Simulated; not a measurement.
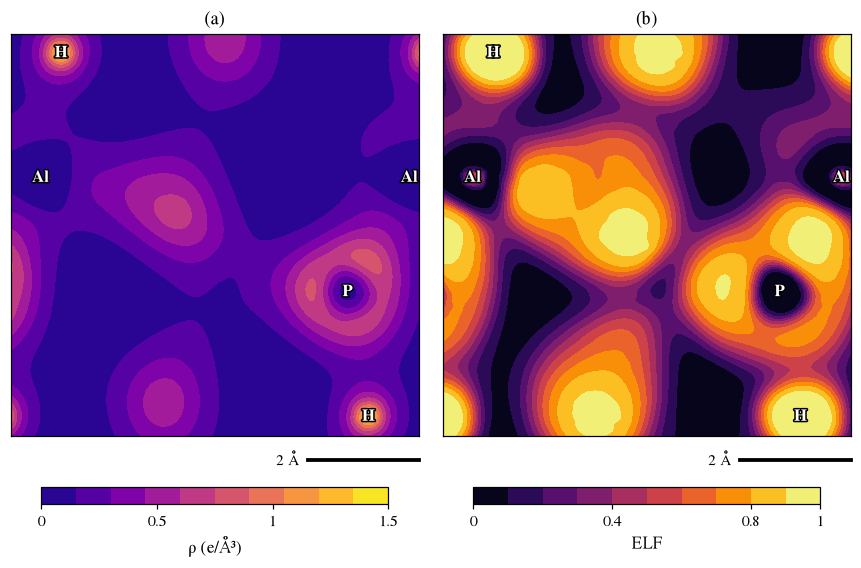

Figure 1: Al6P6H (cell charge +1, with a compensating background) (cell with a defect). (a) valence charge density (pseudo); (b) electron localisation function on the (110) plane of the calculation cell.

Not relaxed (largest force 0.7 eV/Å); PAW files of the earlier set (soft_1).

Theory: DFT LDA, scalar-relativistic, plane waves, PAW.

```yaml
crystal:
  lattice:
    - [-5.43390, -2.71695, -2.71695]
    - [-2.71695, -5.43390, 2.71695]
    - [-5.43390, 2.71695, 2.71695]
  atoms:
    - { symbol: Al, position: [0.66667, 0.66667, 0.00000] }
    - { symbol: Al, position: [0.33333, 0.33333, 0.00000] }
    - { symbol: Al, position: [0.00000, 0.00000, 0.00000] }
    - { symbol: Al, position: [0.83333, 0.33333, 0.50000] }
    - { symbol: Al, position: [0.50000, 0.00000, 0.50000] }
    - { symbol: Al, position: [0.16667, 0.66667, 0.50000] }
    - { symbol: P, position: [0.54167, 0.66667, 0.37500] }
    - { symbol: P, position: [0.20833, 0.33333, 0.37500] }
    - { symbol: P, position: [0.87500, 0.00000, 0.37500] }
    - { symbol: P, position: [0.70833, 0.33333, 0.87500] }
    - { symbol: P, position: [0.37500, 0.00000, 0.87500] }
    - { symbol: P, position: [0.04167, 0.66667, 0.87500] }
    - { symbol: H, position: [0.85416, 0.66667, 0.49306] }
```

Q: What do the fields say about this system?

A:
- The section cuts through Al, P and H sites.
- Atoms just off the plane (Al, 0.8 Å away and P, 0.8 Å away) can leave unmarked features too.
- Al–P (2.35 Å): the density is about 0.5 e/Å³ at the midpoint; the ELF peaks at about 0.95 between the atoms.
- Al–H (2.28 Å): ρ is about 0.17 e/Å³ halfway; the ELF climbs to about 1 towards the hydrogen.
- Between the atoms the lowest density in this plane is 0.03 e/Å³.

Timing: the LDA single point behind this (13 atoms in its input) needed 13 s (wall time) on 4 threads of Arm Neoverse N1, with a peak memory of 0.58 GiB. Command: `dft run input.yaml --threads 4 --pin off --max-ram 8192MiB --backend cpu --events-out ev --progress --plain --runs-dir out`. The host was shared with other jobs. The program was a development build.
